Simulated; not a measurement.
Start from this file.

```yaml
crystal:
  lattice:
    - [5.19026, 0.00000, 0.00000]
    - [0.00000, 5.19026, 0.00000]
    - [0.00000, 0.00000, 5.24217]
  atoms:
    - { symbol: K, position: [0.00000, 0.00000, 0.50000] }
    - { symbol: K, position: [0.00000, 0.50000, 0.00000] }
    - { symbol: K, position: [0.50000, 0.00000, 0.00000] }
    - { symbol: Br, position: [0.50000, 0.50000, 0.50000] }
    - { symbol: O, position: [0.00000, 0.00000, 0.00000] }
```

Q: What crystal do these data define?

A: It has the composition K3BrO. Strictly the space group is P4/mmm (No. 123, within 0.01 Å). It is a distorted form of a primitive cubic structure, space group Pm-3m (No. 221) within 0.25 Å: cubic antiperovskite. Cell content: 3 K, 1 Br, 1 O, that is 1 formula unit. The coordination shell of Br holds twelve K in a cuboctahedral arrangement at 3.67 to 3.69 Å. About every O there are six K in an octahedral arrangement at 2.60 to 2.62 Å. The bonds build a three-dimensional framework.

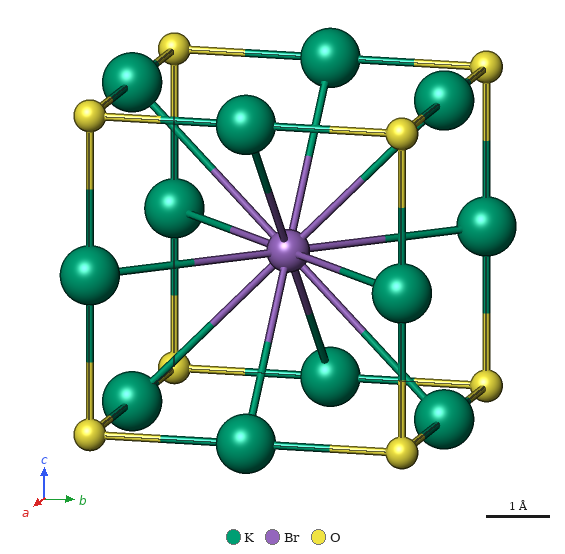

An orthographic ball-and-stick view of the structure, slightly off an axis. Lines trace the edges of the unit cell. Colours: potassium teal, bromine purple, oxygen yellow.

Provenance: a structure listed in the Materials Project. The cell was then strained or its atoms displaced on purpose. It was run through an electronic-structure code as a DFT input.

The LDA single point behind this (5 atoms in its input) took 5.2 s of wall time on one thread (processor not recorded). The command was `dft run input.yaml --threads 1 --pin off --max-ram 1228MiB --backend cpu --events-out ev --progress --plain --runs-dir out`. The program was a development build.
